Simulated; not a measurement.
System: TiAl (space group Pm-3m).

Computed with an electronic-structure code: plane-wave DFT, no spin polarisation; energies at scaled volumes of the given cell, shape and fractions fixed, counted from the fit's minimum, third-order Birch-Murnaghan fit. All runs: no spin polarisation.

| setting | value |
| --- | --- |
| occupations | Fermi–Dirac |
| smearing width | 0.05 eV |
| potentials | built-in PAW |

Settings that differ: r2SCAN: density cutoff 2000 eV, wave cutoff 500 eV, k mesh 8×8×8; PBE0: density cutoff 1680 eV, wave cutoff 420 eV, k mesh 4×4×4; LDA: density cutoff 1680 eV, wave cutoff 420 eV, k mesh 8×8×8.

What does the calculation give for the pressure against volume, with one curve for each functional? The cases: r2SCAN; PBE0; LDA.

The fitted equilibrium volumes, smallest first, are LDA 15.260, PBE0 15.958, r2SCAN 15.970 Å³/atom. The fitted bulk moduli, smallest first, are r2SCAN 120.2, PBE0 125.2, LDA 125.5 GPa. For r2SCAN, the pressure falls from 7.50 GPa at volume 15.10 Å³/atom to −6.80 GPa at 17.03 Å³/atom, and changes sign near 15.97 Å³/atom. For PBE0, the pressure falls from 7.71 GPa at volume 15.10 Å³/atom to −7.16 GPa at 17.03 Å³/atom, and changes sign near 15.96 Å³/atom. For LDA, the pressure falls from 1.34 GPa at volume 15.10 Å³/atom to −11.03 GPa at 17.03 Å³/atom, and changes sign near 15.26 Å³/atom.

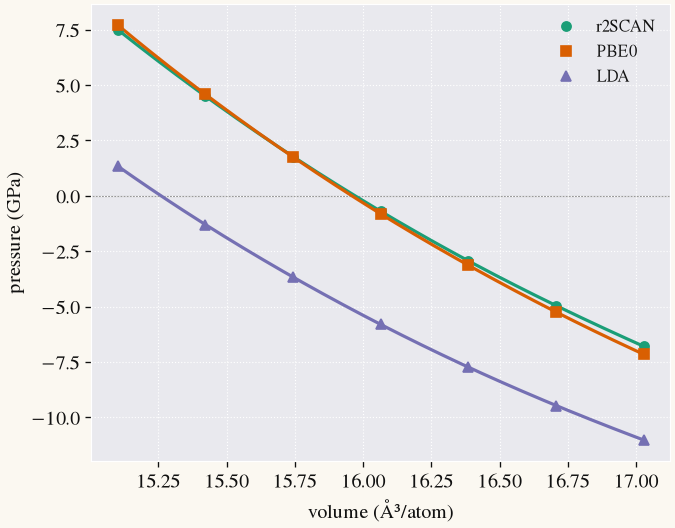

Caveats: coarse k mesh (PBE0).

Time and hardware: 24 timed runs behind this (inputs of 2 atoms) took 0.61 s to 2.4 min of wall time each (median 2.4 s), on 2 threads of various Arm Neoverse and Intel Xeon processors. For example: LDA single point (7 runs), 0.61 to 0.9 s each; LDA equation of state, 5.5 s; r2SCAN equation of state, 16 s; PBE0 equation of state, 2.4 min. The times give a sense of scale, and aren't a controlled comparison. The hosts were shared, and the program was a development build.
